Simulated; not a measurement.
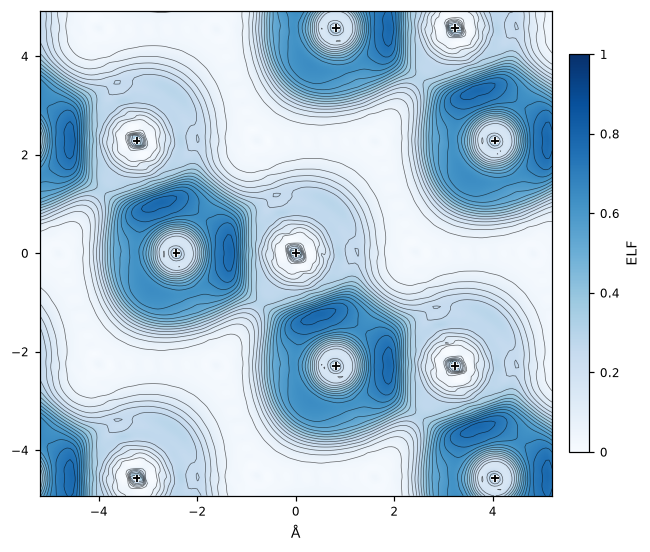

The ELF on a plane through atoms (crosses mark nuclei in the plane).

Level of theory: DFT LDA, scalar-relativistic, plane waves, PAW.

Candidates:
A. Ga8TeAs7 (cell charge +1, with a compensating background) (cell with a defect), a = 7.92 Å, b = 7.92 Å, c = 7.92 Å, α = 60.00°, β = 60.00°, γ = 60.00°. 
B. Ga16SiAs15 (cell with a defect), a = 9.71 Å, b = 9.71 Å, c = 9.71 Å, α = 109.47°, β = 109.47°, γ = 109.47°. The program warned that a starting moment wasn't kept; spin-polarised, but the moments vanished.
C. GaAs, a = 9.71 Å, b = 9.71 Å, c = 9.71 Å, α = 109.47°, β = 109.47°, γ = 109.47°. Space group F-43m; a structure from a database of computed crystals, not necessarily the ambient phase.

### Which system is this?

Candidate C: GaAs on the (100) plane of the calculation cell, which holds Ga and As. Ga–As (2.43 Å): the ELF peaks at about 0.80 between the atoms, as expected for a covalent bond.

Wall-clock times: LDA single point (32 atoms), 47 s; LDA relaxation (2 runs, 16 to 32 atoms), 2 to 23 min each. They ran on 4 threads of Intel Xeon at 2.1 GHz (Emerald Rapids). This isn't a like-for-like benchmark. The hosts were shared, and the program was a development build.
